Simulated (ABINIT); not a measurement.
## ScF$_{3}$: geometry relaxation (part 3 of 3)

ScF$_{3}$ (4 atoms in the cell); Kohn-Sham DFT of a periodic cell, LDA, PseudoDojo NC SR LDA v0.4.1 standard, no spin polarisation (ABINIT 10.8.3); cutoff 1142.88 eV, 5×5×5 k-mesh, fermi-dirac of 0.05 eV. The structure derives from an entry of the Crystallography Open Database.

Geometry of the input (Å; fractional positions):
```
4.0125  0.0000  0.0000
0.0000  4.0125  0.0000
0.0000  0.0000  4.0125
Sc 0.0000  0.0000  0.0000
F  0.0000  0.0000  0.5000
F  0.0000  0.5000  0.0000
F  0.5000  0.0000  0.0000
```

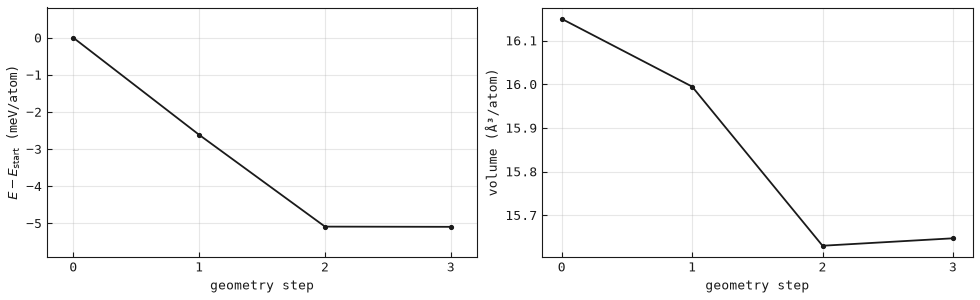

Progress of the relaxation, step by step (steps are counted from 0).

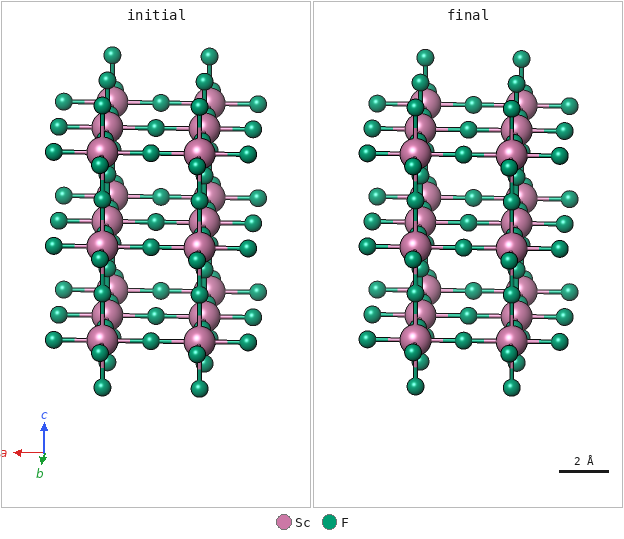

Before (left) and after (right) the relaxation, at one scale (ball-and-stick view of the cell of the calculation, repeated 1 × 2 × 2, with bonded neighbours outside it, seen at an oblique angle). No atom moves by more than 0.005 Å relative to the cell. The drawn cell changes as follows: a = b = c 4.012 → 3.970 Å (−1.0 %); the volume changes by −3.1 %. Among the contacts that change: Sc1–F2 2.006 → 1.985 Å. The space group stays Pm-3m (No. 221). The energy falls by 5.1 meV per atom in 3 geometry steps. All forces vanish by symmetry, so only the cell relaxes. (Atoms are counted from 1 in the order of the input.)

## Key numbers

| quantity | value |
| --- | --- |
| outcome | converged |
| space group (tolerance 0.01 Å) | Pm-3m (221) |
| electrons treated | 32 |
| free energy | −3331.2985 eV |
| Fermi energy | 2.846 eV |
| gap on the k-point mesh | 6.46 eV |
| pressure | 0.00 GPa |
| final volume | 62.59 Å³ |
| largest force (length of the vector) at the end | under 0.001 eV/Å |
| final cell | a = 3.970 Å, b = 3.970 Å, c = 3.970 Å, α = 90.00°, β = 90.00°, γ = 90.00° |
| wall time | 58 s (CPU time 3.8 min) |
| peak memory | 0.36 GiB |

Hardware used: 4 MPI ranks of Intel Xeon 6975P-C (Granite Rapids). The host was shared with other jobs.
